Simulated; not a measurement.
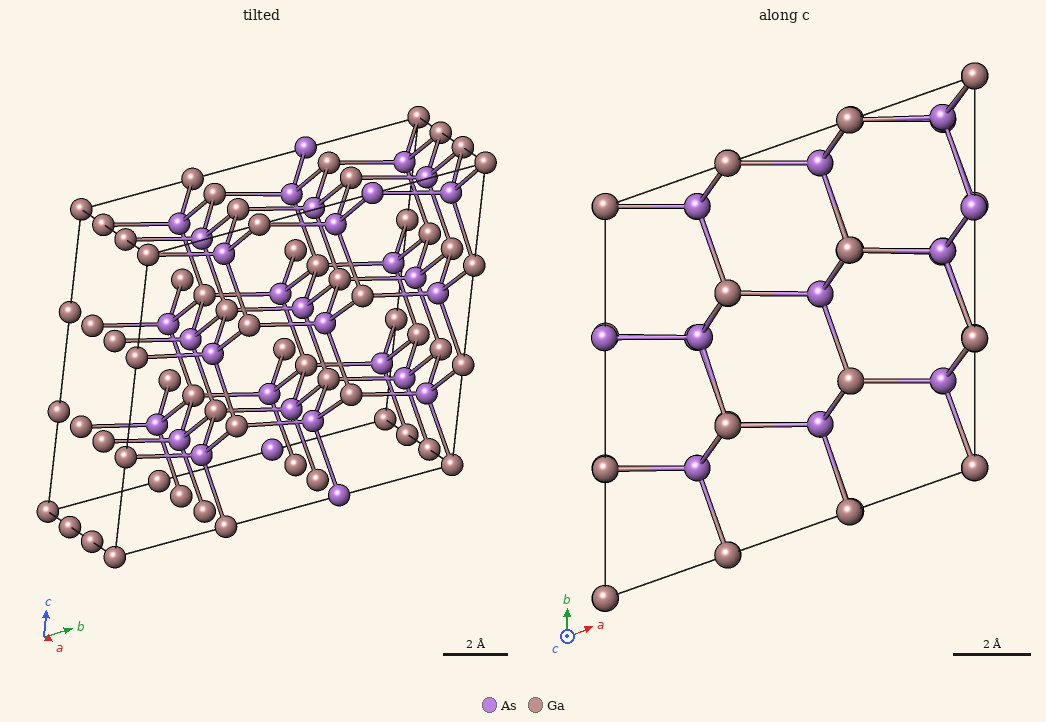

The image is a ball-and-stick drawing of a crystal, viewed slightly off an axis and along the c axis. The wireframe shows the simulation cell.

Size of the cell: a = 11.887 Å, b = 11.887 Å, c = 11.887 Å, α = 60.00°, β = 60.00°, γ = 60.00°.

The composition is Ga$_{13}$As$_{14}$.

> What does the coordination shell of Ga look like?

Each Ga has four As in a tetrahedral arrangement at about 2.4 Å.

> Describe the connectivity.

The bonds build a three-dimensional framework.

Its origin is a structure listed in the Materials Project, repeated into a supercell with a point defect put in. The atoms were relaxed in a fixed cell with the program, DFT LDA, scalar-relativistic, plane waves, PAW.

Time and hardware: a run of the LDA relaxation behind this took 14 min of wall time on 8 threads of Intel Xeon Platinum 8259CL (Skylake/Cascade Lake). Shared host; development build.
